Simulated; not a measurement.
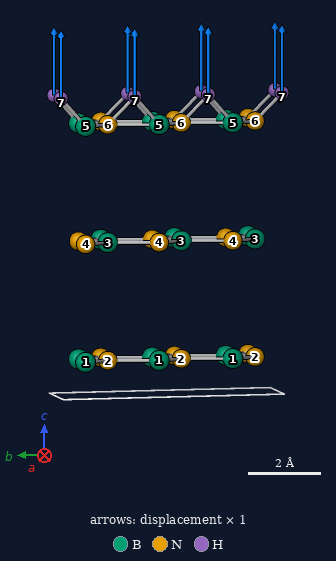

A constrained relaxation of a slab of composition B3HN3 (cut from the P6_3/mmc phase). The starting structure is drawn; blue arrows show the displacements, at their true length.

A ball-and-stick model of the 2 × 3 repeat of the cell, outlined in the plane, without the vacuum, seen from a free direction.

Case: H over the place (0/3, 1/3) of the surface cell, its height relaxed. The slab is the (0 0 1) face of BN with H on it. 6 atoms are held fixed.

Theory: DFT PBE+D3(BJ), scalar-relativistic, plane waves, PAW. Set-up: plane-wave cutoff 420 eV; k-point mesh 12 × 12 × 1; occupations gaussian; smearing width 0.05 eV; collinear spin; dipole correction; atoms relaxed in a fixed cell; force threshold 0.02 eV/Å; at most 25 steps.

### What did the optimiser do to the structure, and how much energy did it gain?

The energy falls by 1.915 eV per cell of the calculation in 11 accepted moves (12 points after the start). Largest force component left free by the constraints: 5.8 eV/Å at the start, 0.0039 eV/Å at the end. 1 step only repeated the SCF at the same geometry. H7 moves most: 1.94 Å along the normal (+c). N and B stay in place. The lattice vectors keep their values. Some distances before and after: B5–H7 1.157 → 2.866 Å, N6–H7 1.157 → 2.866 Å. Near contacts open: B5–H7 (1.16 → 2.87 Å), N6–H7 (1.16 → 2.87 Å). The program noted that the starting moments weren't kept. The run may lie on a higher electronic state than the lowest, so the end point isn't shown to be the ground-state structure. Cost: 19 min on 1 thread of Arm Neoverse V1, on a shared host, peak memory 1 GiB.

Limits of the set-up: the periodic images lie only 2.5 Å apart, so the values are limited by the cell's size.
